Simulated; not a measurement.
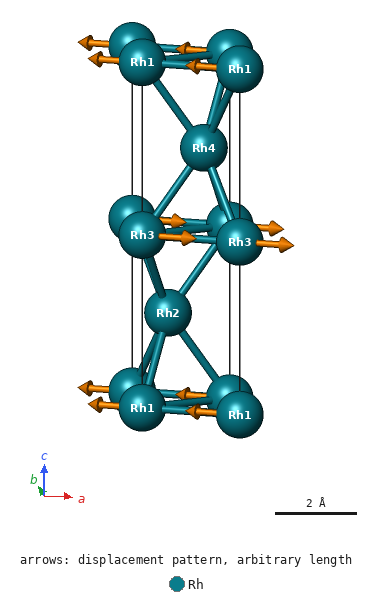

One vibrational mode of a crystal of Rh relaxed at 11 GPa at the zone centre. Displacements are drawn as orange arrows; their common scale and sign are arbitrary. The picture is a ball-and-stick view of the cell of the calculation, seen from a free direction.

These are results of an electronic-structure code, DFT PBEsol, scalar-relativistic, plane waves, PAW, not measurements. Set-up: plane-wave cutoff 420 eV; k-point mesh 18 × 18 × 6; occupations fermi dirac; smearing width 0.15 eV; target pressure 11 GPa; no spin polarisation.

The frequencies depend somewhat on the k-mesh and the smearing.

Q: What mode is this, and where does it lie in the spectrum?

A: This is the E₂u mode (doubly degenerate; one member of the set is drawn) at 98 cm⁻¹, the lowest optical level, silent by symmetry (neither infrared- nor Raman-active). The Rh (2c) atoms stay at rest; atoms of one kind move against one another, with no net shift of their sublattice.

Timing: the PBEsol phonon run behind this took 8.1 min of wall time on one thread of Intel Xeon 6975P-C (Granite Rapids), with a peak memory of 2.4 GiB. The host was shared, so the time is rough. The program was a development build.
